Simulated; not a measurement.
A periodic structure is given below.

```
Au Cl
1.0
     6.72370    0.00000    0.00000
     0.00000    6.72370    0.00000
     0.00000    0.00000    8.58714
Au Cl
8 8
Direct
  0.25000 0.50000 0.37500
  0.00000 0.75000 0.12500
  0.00000 0.25000 0.12500
  0.75000 0.50000 0.37500
  0.75000 0.00000 0.87500
  0.50000 0.25000 0.62500
  0.50000 0.75000 0.62500
  0.25000 0.00000 0.87500
  0.00000 0.00000 0.69063
  0.00000 0.00000 0.30937
  0.50000 0.00000 0.44063
  0.50000 0.00000 0.05937
  0.50000 0.50000 0.19063
  0.50000 0.50000 0.80937
  0.00000 0.50000 0.94063
  0.00000 0.50000 0.55937
```

> What does this file describe?

The structure is one of AuCl. The lattice is body-centred tetragonal and the space group I4_1/amd (No. 141). In the cell are 8 Au, 8 Cl, which makes 8 formula units. The Au atoms are each bonded to two Cl in a linear arrangement at 2.31 Å. Each Cl atom is coordinated by two Au in a bent arrangement at 2.31 Å. The bonds build AuCl chains.

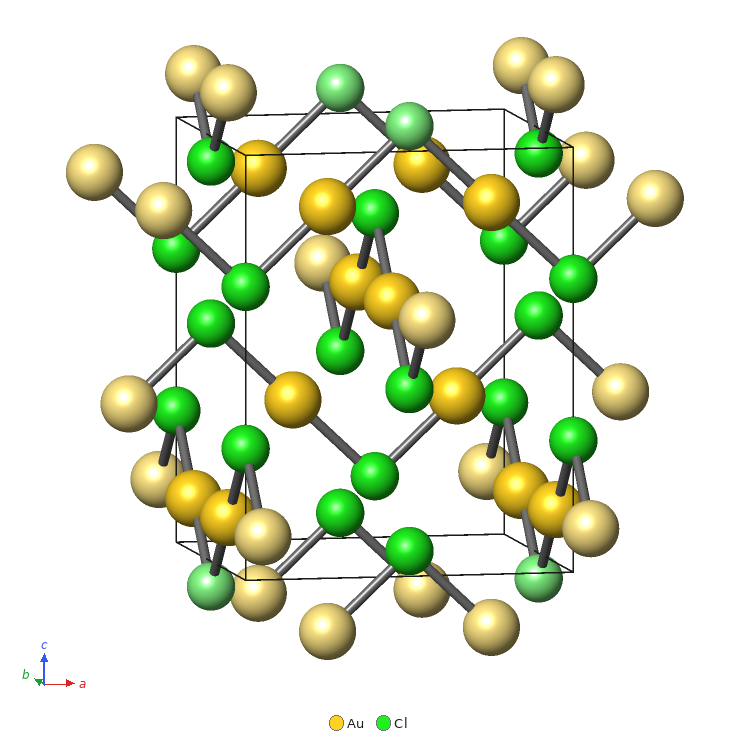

Crystal structure, ball-and-stick style, seen slightly off an axis. The conventional unit cell is drawn as a box. Periodic images bonded to atoms of the box are shown as well, in fainter colours. Colours: gold yellow, chlorine green.

It goes back to a structure listed in the Materials Project. Earlier steps of the study, as a rule a relaxation of our own, may have changed the cell and positions, so they can lie some per cent off the listed ones. A calculation with the program used it as input.

Time and hardware: the PBE0 single point behind this (8 atoms in its input) needed 3.4 min (wall time) on 4 threads of Arm Neoverse V1, with a peak memory of 3.5 GiB. Command: `dft run input.yaml --threads 4 --pin off --max-ram 5529MiB --backend cpu --events-out ev --progress --plain --runs-dir out`. The host was shared with other jobs. The program was a development build.
